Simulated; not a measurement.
Si8TeO15 (cell with a defect)

```xyz
24
Lattice="5.0263 -5.0263 0.0000 -5.0263 -5.0263 0.0000 0.0000 0.0000 -7.3717" Properties=species:S:1:pos:R:3 pbc="T T T"
Si   -0.0217   -5.1598   -0.1592
Si   -2.4309   -2.6219   -3.9605
Si   -0.0488   -9.8756   -7.1347
Si    2.3648   -2.5985   -3.6292
Si    2.5954   -4.9176   -1.5683
Si   -0.0488   -2.6902   -5.7659
Si   -2.6615   -4.9409   -1.8995
Si   -0.0217   -7.4059   -5.3696
Te   -0.8183   -1.2566   -2.7644
O     0.4720   -3.7812   -6.8351
O    -2.5546   -6.2829   -2.7644
O     0.4720   -8.7845   -6.0654
O     3.5774   -4.2709   -0.4081
O     1.1645   -2.5203   -4.7072
O    -1.2431   -4.7614   -1.1428
O     1.2959   -6.8534   -4.5681
O     1.2959   -5.7124   -0.9607
O    -1.4489   -3.2685   -5.1207
O    -3.8618   -5.0192   -0.8216
O    -1.2431   -7.8043   -4.3860
O     2.0143   -3.7839   -2.5780
O    -0.3599   -1.2566   -6.4503
O    -3.0120   -3.7555   -2.9508
O    -0.5038   -6.2829   -6.4503
```

These are results of DFT PBE, scalar-relativistic, plane waves, PAW, not measurements.

In a PAW calculation such maps are meaningful between the atoms, not at the nuclei.

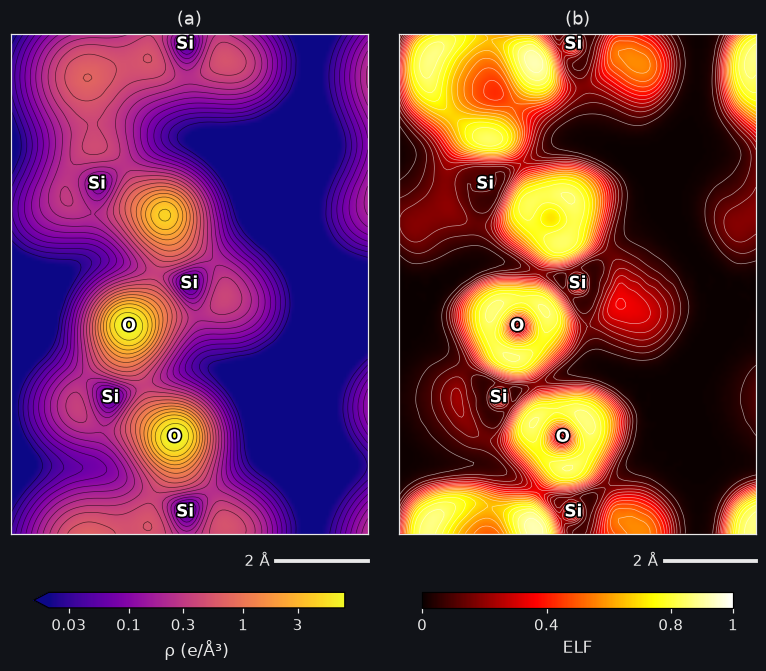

Figure 1. (a) valence electron density; (b) ELF on the (101̄) plane of the calculation cell.

### What do the fields say about this system?

- Atoms in the plane: Si and O.
- Atoms just off the plane (Te, 0.9 Å away and O, 0.4 Å away) can leave unmarked features too.
- Si–O (1.62 Å): ρ at the midpoint is about 1.2 e/Å³; the ELF peaks at about 0.85 between the atoms, as expected for a shared but strongly polarised pair.
- The density dies away to nearly zero in the voids.
- The ELF also peaks beside O and Te, away from the bonds: lone-pair regions.

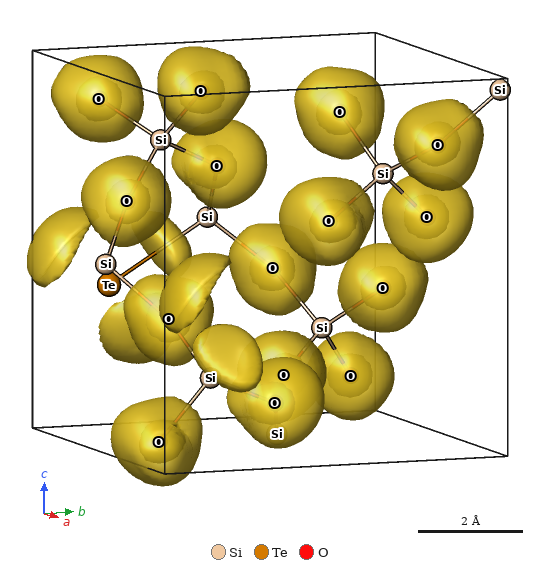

Figure 2. Isosurface of the ELF at 0.75 (yellow), seen slightly off an axis. Only the valence region is drawn (cores and ρ < 0.01 e/Å³ removed). Sticks mark near contacts.

### Describe the localisation domains.

The ELF exceeds this value in two regions between bonded Si–Te atoms (shared pairs), 15 regions on O in which the atom's valence shell and bonds are merged and two lobes on Te, pointing away from the bonds (lone pairs), counted in one cell of 24 atoms. Regions shared between cells count once.


Si–O (1.60 Å): the ELF peaks at about 0.85 between the atoms: a polar covalent bond. Si–Te (2.43 Å): the ELF peaks at about 0.95 between the atoms: localised, covalent bonding.

### Metal or insulator at this level of theory?

It is gapped, with a Kohn–Sham gap of 4.5 eV at the computed k-points (the band edges may lie off the mesh, which would make the gap smaller).

Time and hardware: the PBE relaxation behind this (24 atoms in its input) took 36 s on 8 threads of Arm Neoverse V1, with a peak memory of 0.84 GiB. Launch command: `dft run input.yaml --threads 8 --pin off --max-ram 16384MiB --backend cpu --events-out ev --progress --plain --runs-dir out`. The host was shared with other jobs. The program was a development build.
